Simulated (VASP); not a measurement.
DyS (space group Fm-3m, No. 225): a cell listed in the Materials Project, as set up for an electronic-structure calculation.

```
Dy S
1.0
     5.50332    0.00000    0.00000
     0.00000    5.50332    0.00000
     0.00000    0.00000    5.50332
Dy S
4 4
Direct
  0.00000 0.00000 0.00000
  0.00000 0.50000 0.50000
  0.50000 0.00000 0.50000
  0.50000 0.50000 0.00000
  0.50000 0.00000 0.00000
  0.50000 0.50000 0.50000
  0.00000 0.00000 0.50000
  0.00000 0.50000 0.00000
```

Describe the stacking along [111], with columns A (0, 0), B (1/3, 2/3), C (2/3, 1/3) of the hexagonal mesh spanned by (a − b)/2 and (b − c)/2.

Dy(A) – S(C) – Dy(B) – S(A) – Dy(C) – S(B) (six layers in 9.53 Å).

S layers alone: CAB, the cubic close-packed type.

Dy: three octahedral sites (per hexagonal cell).

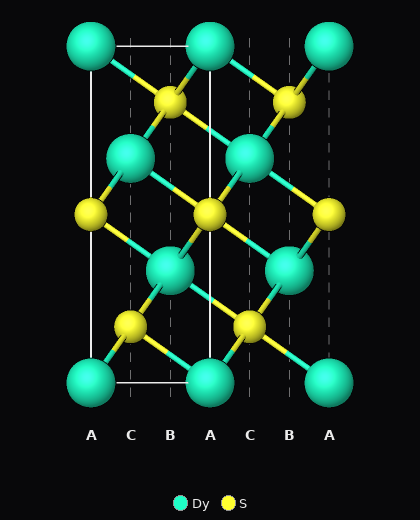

Projection along an edge of the hexagonal mesh, stacking direction [111] upwards. The dashed lines mark the three columns A (0, 0), B (1/3, 2/3) and C (2/3, 1/3). The box is the hexagonal cell of the face-centred cubic lattice. The sequence starts with the first layer at or above the cell's origin.

Cost: the PBE single point behind this (2 atoms in its input) took 3 min on one MPI rank of Intel Xeon Platinum 8488C (Sapphire Rapids). Launch command: `mpirun -np 1 vasp_std > vasp.out`. The host was shared with other jobs.
